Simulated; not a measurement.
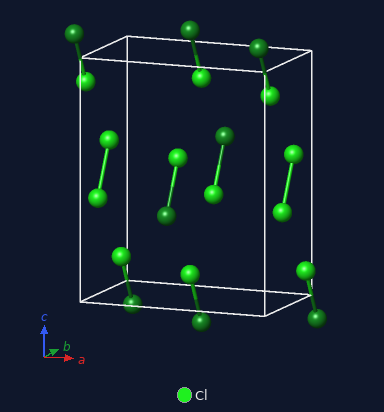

This ball-and-stick model is shown slightly off an axis. The edges of the conventional unit cell are marked. The first bonded neighbours in the surrounding cells are also shown, in fainter colours. Cell: a = 6.591 Å, b = 4.069 Å, c = 8.214 Å, α = 90.00°, β = 90.00°, γ = 90.00°.

The element is chlorine. The symmetry is that of Cmce (No. 64), on a base-centred orthorhombic lattice. The cell holds eight atoms. The Cl atoms are each bonded to one Cl at about 2.0 Å. The bonds build separate Cl2 groups.

Provenance: a measured structure from the Crystallography Open Database. The cell was then strained or its atoms displaced on purpose. The atoms were relaxed in a fixed cell with DFT PBE+D3(BJ), scalar-relativistic, plane waves, PAW.

Run time: the PBE+D3(BJ) relaxation behind this (8 atoms in its input) took 34 s (wall time) on one thread of Intel Xeon 6975P-C (Granite Rapids), with a peak memory of 0.59 GiB. The host was shared with other jobs. The program was a development build.
